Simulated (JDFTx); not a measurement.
# Run report: CsH, geometry relaxation (part 1 of 2)

The run: geometry relaxation of CsH (2 atoms in the cell). Method and program: Kohn-Sham DFT of a periodic cell, SCAN, SG15-PBE-1.2, no spin polarisation (JDFTx 1.7.0 (patched build)).

The structure derives from an entry of the Crystallography Open Database.

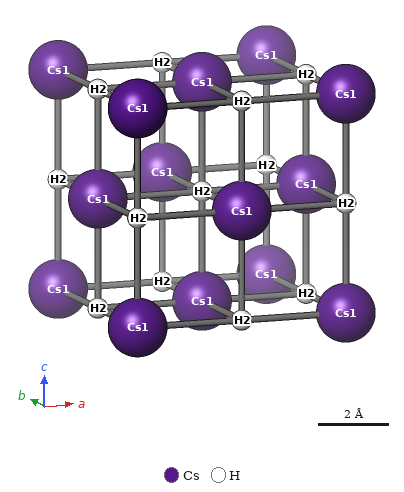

The starting structure (ball-and-stick view of the cell 4 times as large as that of the calculation, set on its symmetry axes, seen slightly off an axis; atoms are numbered from 1 in the order of the input). An atom can appear more than once, as a periodic image.

**Key numbers**

| quantity | value |
| --- | --- |
| outcome | converged |
| space group (tolerance 0.01 Å) | Fm-3m (225) |
| electrons treated | 10 |
| free energy | −566.2392 eV |
| gap on the k-point mesh | 3.77 eV |
| pressure | 0.00 GPa |
| final volume | 63.27 Å³ |
| largest force (length of the vector) at the end | under 0.001 eV/Å |
| final cell | a = 4.473 Å, b = 4.473 Å, c = 4.473 Å, α = 60.00°, β = 60.00°, γ = 60.00° |
| hardware | 1 thread of Arm Neoverse V2, 24 GiB of memory available, shared host |

Points of doubt noted for this run: coarse mesh; metagga forces on grid.

**Input**
```
lattice \
    0.0000000000     3.1880000000     3.1880000000 \
    3.1880000000     0.0000000000     3.1880000000 \
    3.1880000000     3.1880000000     0.0000000000
latt-scale 1.889726124626 1.889726124626 1.889726124626
coords-type Lattice
ion Cs     0.0000000000     0.0000000000     0.0000000000 1
ion H      0.5000000000     0.5000000000     0.5000000000 1

ion-species pseudo/Cs.upf
ion-species pseudo/H.upf
elec-cutoff 40 320
elec-ex-corr mgga-x-scan mgga-c-scan
kpoint-folding 3 3 3
elec-smearing Fermi 0.0018374661
elec-n-bands 10
electronic-SCF nIterations 100 energyDiffThreshold 1e-09
electronic-minimize nIterations 30 energyDiffThreshold 1e-7
forces-output-coords Cartesian
lattice-minimize nIterations 40 energyDiffThreshold 1e-6

dump-name run.$VAR
dump End Ecomponents EigStats BandEigs Kpoints Forces Stress
```

Run as:
```bash
jdftx -c 1 -i CsH.in -o CsH.out
```

**Log**
```
*************** JDFTx 1.7.0 (patched build) ***************

Input parsed successfully to the following command list (including defaults):
[... the input with its defaults ...]

---------- Setting up symmetries ----------

Found 48 point-group symmetries of the bravais lattice
Found 48 space-group symmetries with basis
Applied RMS atom displacement 0 bohrs to make symmetries exact.

---------- Initializing the Grid ----------
R =
[            0      6.02445      6.02445  ]
[      6.02445            0      6.02445  ]
[      6.02445      6.02445            0  ]
unit cell volume = 437.302
G =
[  -0.521474   0.521474   0.521474  ]
[   0.521474  -0.521474   0.521474  ]
[   0.521474   0.521474  -0.521474  ]
Minimum fftbox size, Smin = [  72  72  72  ]
Chosen fftbox size, S = [  72  72  72  ]

---------- Initializing tighter grid for wavefunction operations ----------
R =
[            0      6.02445      6.02445  ]
[      6.02445            0      6.02445  ]
[      6.02445      6.02445            0  ]
unit cell volume = 437.302
G =
[  -0.521474   0.521474   0.521474  ]
[   0.521474  -0.521474   0.521474  ]
[   0.521474   0.521474  -0.521474  ]
Minimum fftbox size, Smin = [  52  52  52  ]
Chosen fftbox size, S = [  54  54  54  ]

---------- Exchange Correlation functional ----------
Initialized LibXC exchange functional 'SCAN exchange of Sun, Ruzsinszky, and Perdew'
Initialized LibXC correlation functional 'SCAN correlation of Sun, Ruzsinszky, and Perdew'

---------- Setting up pseudopotentials ----------
Width of ionic core gaussian charges (only for fluid interactions / plotting) set to 0

Reading pseudopotential file 'pseudo/Cs.upf':
  'Cs' pseudopotential, 'PBE' functional
  Generated using ONCVPSP code by D. R. Hamann
  9 valence electrons, 0 orbitals, 6 projectors, 602 radial grid points, with lMax = 2
  Core radius for overlap checks: 2.06 bohrs.

Reading pseudopotential file 'pseudo/H.upf':
  'H' pseudopotential, 'PBE' functional
  Generated using ONCVPSP code by D. R. Hamann
  1 valence electrons, 0 orbitals, 2 projectors, 602 radial grid points, with lMax = 0
  Core radius for overlap checks: 1.01 bohrs.

Initialized 2 species with 2 total atoms.

Folded 1 k-points by 3x3x3 to 27 k-points.

---------- Setting up k-points, bands, fillings ----------
Reduced to 4 k-points under symmetry.
Computing the number of bands and number of electrons
Calculating initial fillings.
nElectrons:  10.000000   nBands: 10   nStates: 4

----- Setting up reduced wavefunction bases (one per k-point) -----
average nbasis = 5276.407 , ideal nbasis = 5284.033

---------- Setting up ewald sum ----------
Optimum gaussian width for ewald sums = 2.736200 bohr.
Real space sum over 1331 unit cells with max indices [  5  5  5  ]
Reciprocal space sum over 2197 terms with max indices [  6  6  6  ]

---------- Allocating electronic variables ----------
Initializing wave functions:  (No orbitals for LCAO)  bandwidth-limited random numbers

--------- Lattice Minimization ---------

Setting the auxilliary hamiltonian equal to the subspace hamiltonian.

-------- Electronic minimization -----------
Will mix electronic and kinetic density at each iteration.
	FillingsUpdate:  mu: +0.402954534  nElectrons: 10.000000
	FillingsUpdate:  mu: +0.046195401  nElectrons: 10.000000
SCF: Cycle:  0   F: -19.231849407017780   dF: -6.113e+00   |Residual|: 1.188e+00   |deigs|: 6.637e-01
	FillingsUpdate:  mu: +0.114720288  nElectrons: 10.000000
SCF: Cycle:  1   F: -20.321553885580091   dF: -1.090e+00   |Residual|: 7.903e-01   |deigs|: 1.548e-01
	FillingsUpdate:  mu: +0.100000000  nElectrons: 10.000000
SCF: Cycle:  2   F: -19.126819410522824   dF: +1.195e+00   |Residual|: 5.990e-01   |deigs|: 2.353e-01
	FillingsUpdate:  mu: +0.100000000  nElectrons: 10.000000
SCF: Cycle:  3   F: -20.781592196484784   dF: -1.655e+00   |Residual|: 2.721e-01   |deigs|: 1.815e-01
	FillingsUpdate:  mu: +0.127734479  nElectrons: 10.000000
SCF: Cycle:  4   F: -20.803681280215535   dF: -2.209e-02   |Residual|: 1.451e-01   |deigs|: 3.478e-02
	FillingsUpdate:  mu: +0.160333457  nElectrons: 10.000000
SCF: Cycle:  5   F: -20.808377943247727   dF: -4.697e-03   |Residual|: 6.163e-02   |deigs|: 1.167e-02
	FillingsUpdate:  mu: +0.154035087  nElectrons: 10.000000
SCF: Cycle:  6   F: -20.808626348070824   dF: -2.484e-04   |Residual|: 5.333e-02   |deigs|: 3.877e-03
	FillingsUpdate:  mu: +0.154726083  nElectrons: 10.000000
SCF: Cycle:  7   F: -20.808832158150341   dF: -2.058e-04   |Residual|: 1.661e-02   |deigs|: 3.266e-03
	FillingsUpdate:  mu: +0.156757688  nElectrons: 10.000000
SCF: Cycle:  8   F: -20.808855633032415   dF: -2.347e-05   |Residual|: 1.354e-02   |deigs|: 7.384e-04
	FillingsUpdate:  mu: +0.156864706  nElectrons: 10.000000
SCF: Cycle:  9   F: -20.808860286435102   dF: -4.653e-06   |Residual|: 6.034e-03   |deigs|: 3.602e-04
	FillingsUpdate:  mu: +0.156738782  nElectrons: 10.000000
SCF: Cycle: 10   F: -20.808863502646286   dF: -3.216e-06   |Residual|: 4.146e-03   |deigs|: 2.728e-04
	FillingsUpdate:  mu: +0.156834900  nElectrons: 10.000000
SCF: Cycle: 11   F: -20.808864976235235   dF: -1.474e-06   |Residual|: 2.071e-03   |deigs|: 1.397e-04
	FillingsUpdate:  mu: +0.156876039  nElectrons: 10.000000
SCF: Cycle: 12   F: -20.808865318422860   dF: -3.422e-07   |Residual|: 1.591e-03   |deigs|: 2.734e-05
	FillingsUpdate:  mu: +0.156890006  nElectrons: 10.000000
SCF: Cycle: 13   F: -20.808865814760786   dF: -4.963e-07   |Residual|: 7.688e-05   |deigs|: 1.147e-04
	FillingsUpdate:  mu: +0.156900146  nElectrons: 10.000000
SCF: Cycle: 14   F: -20.808865848220904   dF: -3.346e-08   |Residual|: 6.744e-05   |deigs|: 1.502e-05
	FillingsUpdate:  mu: +0.156901316  nElectrons: 10.000000
SCF: Cycle: 15   F: -20.808865873040560   dF: -2.482e-08   |Residual|: 8.518e-05   |deigs|: 2.263e-05
	FillingsUpdate:  mu: +0.156902027  nElectrons: 10.000000
SCF: Cycle: 16   F: -20.808865873945322   dF: -9.048e-10   |Residual|: 1.243e-04   |deigs|: 1.407e-05
	FillingsUpdate:  mu: +0.156901828  nElectrons: 10.000000
SCF: Cycle: 17   F: -20.808865874479750   dF: -5.344e-10   |Residual|: 1.362e-04   |deigs|: 1.254e-05
SCF: Converged (|Delta E|<1.000000e-09 for 2 iters).

Setting wave functions to eigenvectors of Hamiltonian
# Lattice vectors:
R =
[            0      6.02445      6.02445  ]
[      6.02445            0      6.02445  ]
[      6.02445      6.02445            0  ]
unit cell volume = 437.302

# Strain tensor in Cartesian coordinates:
[            0            0            0  ]
[            0            0            0  ]
[            0            0            0  ]

# Stress tensor in Cartesian coordinates [Eh/a0^3]:
[  7.71605e-06            0            0  ]
[            0  7.71605e-06            0  ]
[            0            0  7.71605e-06  ]

# Ionic positions in lattice coordinates:
ion Cs   0.000000000000000   0.000000000000000   0.000000000000000 1
ion H   0.500000000000000   0.500000000000000   0.500000000000000 1

# Forces in Cartesian coordinates:
force Cs  -0.000000000000000   0.000000000000000  -0.000000000000000 1
force H   0.000000000000000  -0.000000000000000   0.000000000000000 1

# Energy components:
   Eewald =      -16.4153610088796533
       EH =        3.2069826125319159
     Eloc =      -13.1503472021576666
      Enl =        3.4050643548257975
      Exc =       -3.5677130790670706
       KE =        5.7125084482669255
-------------------------------------
     Etot =      -20.8088658744797499
       TS =        0.0000000000000001
-------------------------------------
        F =      -20.8088658744797499

LatticeMinimize: Iter:   0  F: -20.808865874479750  |grad|_K:  7.700e-04

-------- Electronic minimization -----------
Will mix electronic and kinetic density at each iteration.
	FillingsUpdate:  mu: +0.156901828  nElectrons: 10.000000
	FillingsUpdate:  mu: +0.156951607  nElectrons: 10.000000
SCF: Cycle:  0   F: -20.808866450621895   dF: -8.478e-08   |Residual|: 2.032e-04   |deigs|: 7.295e-06
	FillingsUpdate:  mu: +0.156953983  nElectrons: 10.000000
SCF: Cycle:  1   F: -20.808866471447189   dF: -2.083e-08   |Residual|: 1.161e-04   |deigs|: 2.281e-05
	FillingsUpdate:  mu: +0.156949410  nElectrons: 10.000000
SCF: Cycle:  2   F: -20.808866475544633   dF: -4.097e-09   |Residual|: 1.848e-05   |deigs|: 2.315e-05
	FillingsUpdate:  mu: +0.156948974  nElectrons: 10.000000
SCF: Cycle:  3   F: -20.808866475744267   dF: -1.996e-10   |Residual|: 9.801e-06   |deigs|: 6.045e-06
	FillingsUpdate:  mu: +0.156948476  nElectrons: 10.000000
SCF: Cycle:  4   F: -20.808866475771953   dF: -2.769e-11   |Residual|: 1.261e-06   |deigs|: 5.223e-06
SCF: Converged (|Delta E|<1.000000e-09 for 2 iters).

Setting wave functions to eigenvectors of Hamiltonian
LatticeMinimize: 	Wolfe criterion not satisfied: alpha: 1  (E-E0)/|gdotd0|: -1.01422  gdotd/gdotd0: 1.00862 (taking cubic step)

-------- Electronic minimization -----------
Will mix electronic and kinetic density at each iteration.
	FillingsUpdate:  mu: +0.156948476  nElectrons: 10.000000
	FillingsUpdate:  mu: +0.157045505  nElectrons: 10.000000
SCF: Cycle:  0   F: -20.808867552071234   dF: -3.739e-07   |Residual|: 4.333e-04   |deigs|: 4.059e-06
	FillingsUpdate:  mu: +0.157048071  nElectrons: 10.000000
SCF: Cycle:  1   F: -20.808867641596475   dF: -8.953e-08   |Residual|: 2.433e-04   |deigs|: 4.639e-05
	FillingsUpdate:  mu: +0.157048295  nElectrons: 10.000000
SCF: Cycle:  2   F: -20.808867661732432   dF: -2.014e-08   |Residual|: 3.484e-05   |deigs|: 5.085e-05
	FillingsUpdate:  mu: +0.157046296  nElectrons: 10.000000
SCF: Cycle:  3   F: -20.808867662757429   dF: -1.025e-09   |Residual|: 2.088e-05   |deigs|: 4.236e-06
	FillingsUpdate:  mu: +0.157043908  nElectrons: 10.000000
SCF: Cycle:  4   F: -20.808867662957841   dF: -2.004e-10   |Residual|: 6.507e-06   |deigs|: 4.179e-06
	FillingsUpdate:  mu: +0.157044104  nElectrons: 10.000000
SCF: Cycle:  5   F: -20.808867663083461   dF: -1.256e-10   |Residual|: 5.197e-06   |deigs|: 5.750e-06
SCF: Converged (|Delta E|<1.000000e-09 for 2 iters).

Setting wave functions to eigenvectors of Hamiltonian
LatticeMinimize: 	Wolfe criterion not satisfied: alpha: 3  (E-E0)/|gdotd0|: -3.0169  gdotd/gdotd0: 0.992665 (taking cubic step)

-------- Electronic minimization -----------
Will mix electronic and kinetic density at each iteration.
	FillingsUpdate:  mu: +0.157044104  nElectrons: 10.000000
	FillingsUpdate:  mu: +0.157238974  nElectrons: 10.000000
SCF: Cycle:  0   F: -20.808869542990081   dF: -1.492e-06   |Residual|: 8.656e-04   |deigs|: 2.499e-06
	FillingsUpdate:  mu: +0.157243940  nElectrons: 10.000000
SCF: Cycle:  1   F: -20.808869899843351   dF: -3.569e-07   |Residual|: 4.860e-04   |deigs|: 9.215e-05
	FillingsUpdate:  mu: +0.157244341  nElectrons: 10.000000
SCF: Cycle:  2   F: -20.808869980146888   dF: -8.030e-08   |Residual|: 6.942e-05   |deigs|: 1.011e-04
	FillingsUpdate:  mu: +0.157240392  nElectrons: 10.000000
SCF: Cycle:  3   F: -20.808869984380557   dF: -4.234e-09   |Residual|: 4.183e-05   |deigs|: 5.185e-06
	FillingsUpdate:  mu: +0.157235652  nElectrons: 10.000000
SCF: Cycle:  4   F: -20.808869985243106   dF: -8.625e-10   |Residual|: 1.323e-05   |deigs|: 5.398e-06
	FillingsUpdate:  mu: +0.157236000  nElectrons: 10.000000
SCF: Cycle:  5   F: -20.808869985804165   dF: -5.611e-10   |Residual|: 1.065e-05   |deigs|: 4.399e-06
SCF: Converged (|Delta E|<1.000000e-09 for 2 iters).

Setting wave functions to eigenvectors of Hamiltonian
LatticeMinimize: 	Wolfe criterion not satisfied: alpha: 7  (E-E0)/|gdotd0|: -6.9347  gdotd/gdotd0: 0.962013 (taking cubic step)

-------- Electronic minimization -----------
Will mix electronic and kinetic density at each iteration.
	FillingsUpdate:  mu: +0.157236000  nElectrons: 10.000000
	FillingsUpdate:  mu: +0.157626359  nElectrons: 10.000000
SCF: Cycle:  0   F: -20.808873205729633   dF: -6.528e-06   |Residual|: 1.811e-03   |deigs|: 2.673e-06
	FillingsUpdate:  mu: +0.157634260  nElectrons: 10.000000
SCF: Cycle:  1   F: -20.808874044694026   dF: -8.390e-07   |Residual|: 1.021e-03   |deigs|: 1.775e-04
	FillingsUpdate:  mu: +0.157637884  nElectrons: 10.000000
SCF: Cycle:  2   F: -20.808874400469026   dF: -3.558e-07   |Residual|: 1.481e-04   |deigs|: 2.237e-04
	FillingsUpdate:  mu: +0.157625525  nElectrons: 10.000000
SCF: Cycle:  3   F: -20.808874416930966   dF: -1.646e-08   |Residual|: 6.659e-05   |deigs|: 1.793e-05
	FillingsUpdate:  mu: +0.157619614  nElectrons: 10.000000
SCF: Cycle:  4   F: -20.808874421587511   dF: -4.657e-09   |Residual|: 1.970e-05   |deigs|: 1.296e-05
	FillingsUpdate:  mu: +0.157620724  nElectrons: 10.000000
SCF: Cycle:  5   F: -20.808874423207165   dF: -1.620e-09   |Residual|: 2.002e-05   |deigs|: 5.916e-06
	FillingsUpdate:  mu: +0.157620715  nElectrons: 10.000000
SCF: Cycle:  6   F: -20.808874423676379   dF: -4.692e-10   |Residual|: 1.364e-05   |deigs|: 1.521e-06
	FillingsUpdate:  mu: +0.157620579  nElectrons: 10.000000
SCF: Cycle:  7   F: -20.808874423789792   dF: -1.134e-10   |Residual|: 5.331e-06   |deigs|: 2.761e-06
SCF: Converged (|Delta E|<1.000000e-09 for 2 iters).

Setting wave functions to eigenvectors of Hamiltonian
LatticeMinimize: 	Wolfe criterion not satisfied: alpha: 15  (E-E0)/|gdotd0|: -14.4204  gdotd/gdotd0: 0.907371 (taking cubic step)
```
